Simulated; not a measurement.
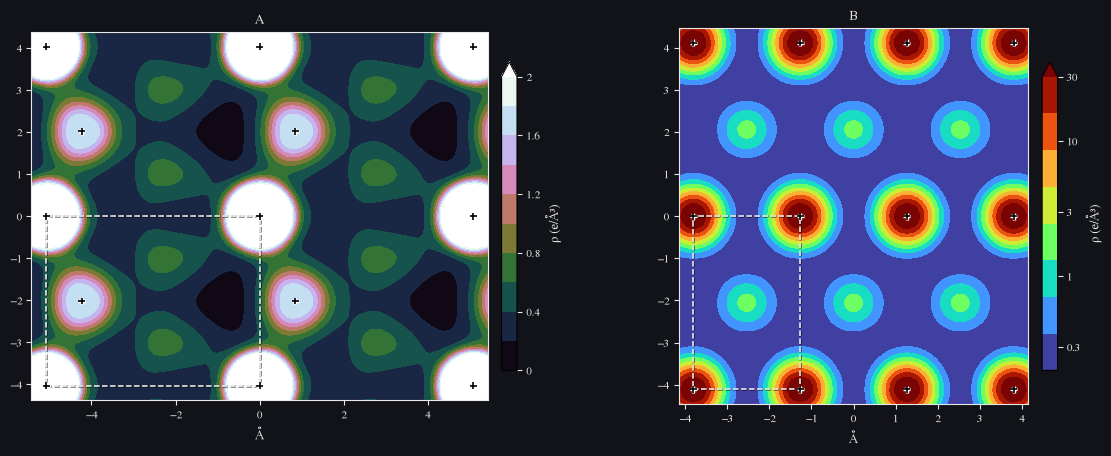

The valence electron density of 2 systems, each on a plane through atoms (crosses mark nuclei in the plane).

Level of theory: DFT r2SCAN, scalar-relativistic, plane waves, PAW.

System 1: Cu, the (010) plane of the conventional cell. Space group P6₃/mmc; a cell that goes back to a database of computed crystals (as listed there, or changed since), not necessarily the ambient phase; computed without spin polarisation.

```yaml
crystal:
  lattice:
    - [2.53410, 0.00000, 0.00000]
    - [-1.26705, 2.19459, 0.00000]
    - [0.00000, 0.00000, 4.11257]
  atoms:
    - { symbol: Cu, position: [0.33333, 0.66667, 0.25000] }
    - { symbol: Cu, position: [0.66667, 0.33333, 0.75000] }
```

System 2: WC, the (110) plane of the conventional cell. Space group Amm2; changed on purpose from its base cell (strain -0.0100 x Voigt [1, -1, 0, 0, 0, 0], atoms carried along); computed pressure about 4 GPa in this cell.

```yaml
crystal:
  lattice:
    - [0.00000, 0.00000, 2.82900]
    - [2.87150, 0.00000, 0.00000]
    - [0.00000, 5.07405, 0.00000]
  atoms:
    - { symbol: W, position: [0.00000, 0.00000, 0.00000] }
    - { symbol: W, position: [0.00000, 0.50000, 0.50000] }
    - { symbol: C, position: [0.50000, 0.50000, 0.16667] }
    - { symbol: C, position: [0.50000, 0.00000, 0.66667] }
```

Q: Which map belongs to which system?

A: Panel A is system 2, WC: the plane holds W and C. W–C (2.19 Å): ρ is about 0.68 e/Å³ halfway. Panel B is system 1, Cu: the plane holds Cu. Cu–Cu (2.53 Å): ρ is about 0.3 e/Å³ halfway.

Of two timed runs behind this (r2SCAN single point; inputs of 2 atoms), the shorter needed 31 s of wall time and the longer 93 s, on one thread of Intel Xeon at 2.5 GHz (Skylake/Cascade Lake) or Intel Xeon at 2.7 GHz. Launch command: `dft run input.yaml --threads 1 --pin off --max-ram 2560MiB --backend cpu --events-out ev --progress --plain --runs-dir out`. The hosts were shared with other jobs. The program was a development build.
